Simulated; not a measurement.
# Single-point calculation of WS₂ (part 2 of 2)

Continued. System: WS₂ (P-1, 12 atoms in the cell). Method: DFT, LDA, plane waves, PAW, PAW set soft_1, spin-polarised; cutoff 420 eV, 12×12×1 k-mesh, Gaussian smearing of 0.05 eV, collinear spins. The structure derives from a Materials Project entry. Some settings of this run were made unusual or wrong on purpose.

Geometry of the input (Å; fractional positions):
```
3.1263  0.0000  0.0000
-1.5632  2.7075  0.0000
0.0000  0.0000  35.2841
W  0.6738  0.2405  0.4138
W  0.6496  0.5544  0.7584
W  0.3504  0.4456  0.2416
W  0.3262  0.7595  0.5862
S  0.6838  0.1117  0.1974
S  0.6596  0.4242  0.5419
S  0.3407  0.5721  0.3695
S  0.3163  0.8867  0.7141
S  0.6837  0.1133  0.2859
S  0.6593  0.4279  0.6305
S  0.3404  0.5758  0.4581
S  0.3162  0.8883  0.8026
```

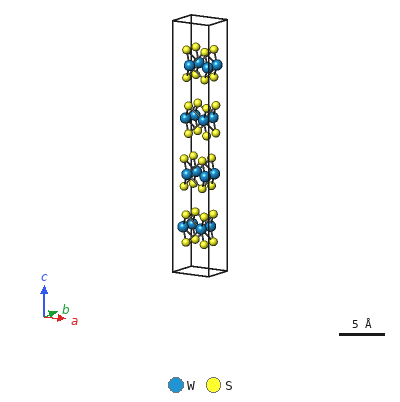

*The structure as given in the input (ball-and-stick view of the 2 × 2 repeat of the cell, with the vacuum cut short, seen slightly off an axis).*

```
WARN: the starting moments were not kept: the SCF closed with an absolute magnetisation of 2.9e-8 μB, where they sum to 40 μB in size (12 sites). That is at most 0.1 of that sum. Measured as dr2_m measures the in/out step, that magnetisation stands 1.9e-17 eV from none, at or under the dr2_threshold of 1.0e-7 eV: it is no larger than a step whose dr2_m would equal this threshold. The system may hold no moment; this SCF shows only that its start led to no more than that. To try another start: raise the starting moments (crystal.atoms[].spin, magnetization.per_species, magnetization.initial_magnetization, or on a non-collinear deck that types none of these the spinor_matrix: blocks that start its atoms; where the total moment is fixed, keep their sum and leave initial_magnetization as it is; typed ones take the place of any that the run laid by itself, positive ones on a crystal's lanthanoids without a Hubbard term where scf.initial_density.shell_occupations: [] is typed) or, if the notice of its spin-set hold's release reads "site moments contracting" or "site moments show no strong build", lengthen the hold (scf.mixing.spin_hold: { on: { confirm: 4 } }). Each may lead to a state that holds a moment. A second SCF, from the converged charge density, with the starting moments and any scf.initial_density.shell_occupations laid on it anew, would have followed, and was not run: the deck does not ask for one (magnetization.retry_lost_moments is false, the default). To let it run, set magnetization.retry_lost_moments: true and run the deck again, where that key's refused combinations let it; where memory then withholds it, that run's warning says so.
SCF converged after 17 iterations
an eigenvalue changed by more than its tolerance at an iteration that met the thresholds in force, so the SCF went on 4 times, its first undamped step at iteration 14: the last check found none over its tolerance
Magnetization: 0.0000 μB (52.0000 up, 52.0000 down)
Absolute magnetization: 0.0000 μB (∫|ρ↑−ρ↓|, with the PAW one-centre terms)
Spin contamination: 0.0000 ħ² per cell (⟨S²⟩ above its minimum at these occupations)
Per-site moments (μB) at R_I (Å): [(-1.388377533573143e-9, 0.9830627204135871), (1.0033889202330495e-10, 0.9836656667476281), (1.0033890630057125e-10, 0.9836656667476273), (-1.388377398035352e-9, 0.9830627204135867), (6.19370483123278e-10, 0.9836656667476273), (1.0942276937729353e-9, 0.9830627204135867), (8.198812189638799e-10, 0.9831456025680859), (4.688965958209182e-10, 0.983829691483783), (4.688965680575352e-10, 0.9838296914837841), (8.198812873295575e-10, 0.9831456025680863), (1.0942278088180907e-9, 0.9830627204135871), (6.193705836323529e-10, 0.9836656667476281)]
Free energy (F): -47489.944802 eV
Harris-Foulkes:  -47489.944802 eV  (|F-HF|=8.73e-11)
Internal energy: -47489.944802 eV  (E = F + TS)
E sigma→0 (E₀):  -47489.944802 eV
Fermi energy:    7.091658 eV
--- Per-component energies (eV) ---
  E_band       = -1279.032212
  E_kinetic    = 2553.204186
  E_local      = -77607.963664  (includes V_loc(G=0)·N_el)
  E_nonlocal   = 207.954733
  E_hartree    = 37959.039225
  E_xc         = -1775.794129
  E_vxc        = -1598.351025  (∫ρ·V_xc dr)
  E_paw        = -37913.730765  (= ΣΔE_a)
  E_vpaw       = -751.955391  (= ΣTr[D̂ρ^β])
  E_aug_tail   = 0.000605  (compensation charges beyond the density's cutoff)
  E_ewald      = 29084.986429
  E_core_change = 2.358579  (= ΣΔE_core)
  E_smearing   = -0.000000  (= −TS)
  E_closure    = 0.000000  (closes the sum)
  Σ components = -47489.944802   (vs F -47489.944802, Δ=0.00e0)
--- Forces (eV/Å), atoms counted from 1 ---
  atom   1  W     -0.02360110     0.00816971    -0.00175283
  atom   2  W      0.02388483    -0.04524822    -0.00046601
  atom   3  W     -0.02388483     0.04524822     0.00046601
  atom   4  W      0.02360110    -0.00816971     0.00175283
  atom   5  S     -0.00615130     0.00955998    -0.00252615
  atom   6  S      0.02725742     0.01971704     0.07667086
  atom   7  S     -0.02159171     0.00104905     0.03280811
  atom   8  S     -0.01282787    -0.01120631     0.03509018
  atom   9  S      0.01282787     0.01120631    -0.03509018
  atom  10  S      0.02159171    -0.00104905    -0.03280811
  atom  11  S     -0.02725742    -0.01971704    -0.07667086
  atom  12  S      0.00615130    -0.00955998     0.00252615
  max |Σ_I F_I| component: 3.04e-17 eV/Å
--- Stress (GPa, compression-positive) ---
        0.083776       0.037871       0.427058
        0.037871       0.063554      -0.643543
        0.427058      -0.643543       0.275683
  P = ⅓ Tr σ = 0.1410 GPa (1.410 kbar)
--- Band table (eV; the first three rows and the last of 148) ---
  k-point 0 ↑: bands = ["-67.8906", "-67.8906", "-67.8851", "-67.8851", "-32.1896", "-32.1895", "-32.1836", "-32.1836", "-31.9675", "-31.9675", "-31.9670", "-31.9670", "-31.9624", "-31.9624", "-31.9621", "-31.9621", "-9.1350", "-9.0642", "-8.9775", "-8.9107", "-7.5024", "-7.3525", "-7.1907", "-7.0756", "-1.1536", "-0.8670", "-0.4977", "-0.1776", "2.7722", "3.0591", "3.0602", "3.0649", "3.0712", "3.0719", "3.0728", "3.0745", "3.0765", "3.3208", "4.0072", "4.3529", "4.3588", "4.3610", "4.3727", "4.3777", "4.3897", "4.3959", "4.3981", "4.7413", "5.4163", "5.9733", "6.3642", "6.6020", "8.8998", "8.9042", "8.9202", "8.9631", "8.9753", "8.9886", "9.0113", "9.0116", "9.0982", "9.1025", "9.1273", "9.1641", "9.1710", "9.2167", "9.2371", "9.2449", "11.2341", "11.2950", "11.4776", "11.5868", "11.6775", "11.8020", "12.7655", "14.1531", "14.5152", "14.6006", "14.7745", "14.8395", "15.3194", "15.8010", "15.8734", "16.3311", "16.4027", "16.4189", "16.4576"]
  k-point 1 ↑: bands = ["-67.8891", "-67.8891", "-67.8836", "-67.8836", "-32.1844", "-32.1844", "-32.1784", "-32.1784", "-31.9956", "-31.9956", "-31.9905", "-31.9905", "-31.9736", "-31.9736", "-31.9688", "-31.9688", "-9.0109", "-8.9399", "-8.8534", "-8.7861", "-7.4506", "-7.3039", "-7.1476", "-7.0363", "-1.0087", "-0.7246", "-0.3569", "-0.0329", "2.5821", "2.7477", "2.7542", "2.7661", "2.7709", "3.0579", "3.1818", "3.1924", "3.1960", "3.1995", "3.5454", "3.8158", "4.1576", "4.1765", "4.1876", "4.2022", "4.3862", "4.4634", "4.6120", "5.0186", "5.4266", "5.9240", "6.2117", "6.3965", "8.7754", "8.8545", "8.8573", "8.8721", "8.8766", "8.8890", "8.9053", "8.9525", "9.0262", "9.0315", "9.0627", "9.1160", "9.1735", "9.2079", "9.2292", "9.2470", "11.4873", "11.6085", "12.0205", "12.1151", "12.1401", "12.2235", "12.9275", "14.2941", "14.9686", "15.0753", "15.1850", "15.2391", "15.3120", "15.5707", "15.7656", "16.0535", "16.2765", "16.2999", "16.4667"]
  k-point 2 ↑: bands = ["-67.8851", "-67.8851", "-67.8796", "-67.8796", "-32.1703", "-32.1703", "-32.1643", "-32.1643", "-32.0721", "-32.0721", "-32.0669", "-32.0669", "-31.9913", "-31.9913", "-31.9866", "-31.9866", "-8.6563", "-8.5851", "-8.5001", "-8.4317", "-7.3028", "-7.1654", "-7.0258", "-6.9252", "-0.6163", "-0.3438", "0.0142", "0.3441", "2.0165", "2.0379", "2.0601", "2.0693", "2.1590", "2.5161", "2.8446", "3.0161", "3.5145", "3.5275", "3.5386", "3.5466", "3.7062", "3.7276", "3.7443", "3.7595", "4.2403", "4.4025", "4.6513", "5.0319", "5.3245", "5.6067", "5.7153", "5.8139", "8.1788", "8.3389", "8.5149", "8.6850", "8.7190", "8.7631", "8.7929", "8.8288", "8.8923", "8.9968", "9.0536", "9.1105", "9.6482", "9.7098", "9.7497", "9.7793", "11.9362", "12.0782", "13.0471", "13.1537", "13.2527", "13.3898", "13.5583", "14.6792", "14.8705", "14.9670", "15.0997", "15.2547", "15.4453", "15.7657", "15.9248", "15.9661", "16.2893", "16.2925", "16.4779"]
  k-point 73 ↓: bands = ["-67.8686", "-67.8686", "-67.8631", "-67.8631", "-32.3755", "-32.3755", "-32.3708", "-32.3708", "-32.1122", "-32.1122", "-32.1061", "-32.1061", "-32.0632", "-32.0632", "-32.0582", "-32.0582", "-6.7472", "-6.7441", "-6.6444", "-6.6268", "-6.5271", "-6.5013", "-6.4171", "-6.4058", "-0.9000", "-0.8197", "-0.7186", "-0.6570", "0.4105", "0.5466", "0.5648", "0.6403", "1.1135", "1.2718", "1.5886", "1.6340", "2.4353", "2.4592", "2.4912", "2.5081", "3.3366", "3.7096", "3.8038", "4.0517", "4.7045", "4.7505", "4.8366", "4.8527", "4.8824", "5.0020", "5.0161", "5.1837", "8.9812", "8.9935", "9.0105", "9.0206", "9.2267", "9.2721", "9.4635", "9.5134", "9.7580", "10.0080", "10.0889", "10.3709", "10.6092", "10.7476", "10.8646", "10.9207", "10.9418", "11.0632", "11.3612", "11.5149", "13.0728", "13.1660", "13.6488", "13.7929", "14.0109", "14.0658", "14.7040", "14.7576", "14.9894", "14.9934", "15.3648", "15.3790", "15.9669", "16.3897", "16.6549"]
```

Outcome:

```tsv
quantity	value
outcome	converged
space group (tolerance 0.01 Å)	P-1 (2)
electrons treated	104
free energy	−47489.9448 eV
Fermi energy	7.092 eV
gap on the k-point mesh	0.98 eV
net moment of the cell	0.00 μB
integrated absolute moment	0.00 μB
pressure	0.14 GPa
largest force (length of the vector)	0.084 eV/Å
wall time	5 min (CPU time 19 min)
peak memory	2.5 GiB
```

Remarks:

The input was spoiled on purpose: a spin that needn't suit the system (`magnetization`). It hardly changed the energy here: the run converged to that of the sound run within 1 meV per atom. The program warns: the PAW datasets were made with another functional; starting moments were lost or changed.

Hardware for the timed run behind this: 4 threads of Arm Neoverse N1. The host was shared, and the program was a development build.
